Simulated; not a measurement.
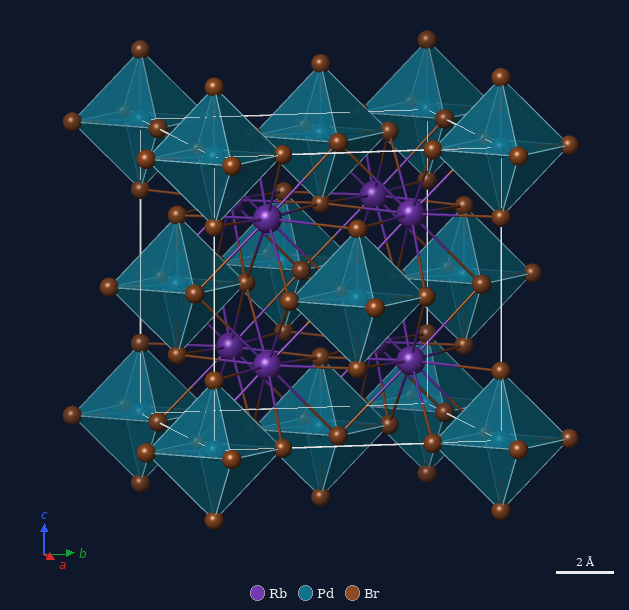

Polyhedral representation of a periodic structure, projected slightly off an axis. The lines enclose the conventional unit cell; boundary atoms appear with their images. Some neighbours outside the box are added.

Rb$_{2}$PdBr$_{6}$, space group Fm-3m (No. 225), a = 10.485 Å, b = 10.485 Å, c = 10.485 Å, α = 90.00°, β = 90.00°, γ = 90.00°. It goes back to a structure as deposited in the Crystallography Open Database. Earlier steps of the study, as a rule a relaxation of our own, may have changed the cell and positions, so they can lie some per cent off the listed ones. It was run through an electronic-structure code as a DFT input.

This one geometry was computed with an electronic-structure code (DFT, plane waves, PAW) at five levels of theory: PBE, r2SCAN, PBE0, PBE with spin-orbit coupling and HSE06. It was relaxed beforehand with r2SCAN.

How does the band gap change with the level of theory?

Answer. PBE with spin-orbit coupling: a gap of 0.46 eV, indirect; PBE: a gap of 0.53 eV, indirect; r2SCAN: a gap of 0.71 eV, indirect; HSE06: a gap of 1.43 eV, indirect; PBE0: a gap of 2.12 eV, indirect.

Collect the results in a table.

Answer.
| level | cutoff (eV) | k-mesh of the run's cell | gap (eV) | pressure (GPa) |
| --- | --- | --- | --- | --- |
| PBE | 420 | 4×4×4 | 0.53 | 1.0 |
| r2SCAN | 500 | 4×4×4 | 0.71 | 0.0 |
| PBE0 | 420 | 4×4×4 | 2.12 | -0.2 |
| PBE with spin-orbit coupling | 420 | 4×4×4 | 0.46 | 1.1 |
| HSE06 | 420 | 4×4×4 | 1.43 | -0.1 |

Gaps are taken on the k-mesh, the band path or extra points of each run.

Time and hardware: 5 timed runs behind this (inputs of 9 atoms) took 9.9 to 82 s of wall time each (median 17 s), on 2 threads of AMD EPYC 7R13 (Zen 3), plus one NVIDIA H100 GPU for 3 of the runs. Among them: r2SCAN single point, 9.9 s on 2 threads; PBE band structure, 10 s on 2 threads; HSE06 single point, 72 s on one NVIDIA H100 GPU, with 2 threads; PBE0 single point, 82 s on one NVIDIA H100 GPU, with 2 threads. Each time covers all that its run computed. The hosts were shared, and the program was a development build.
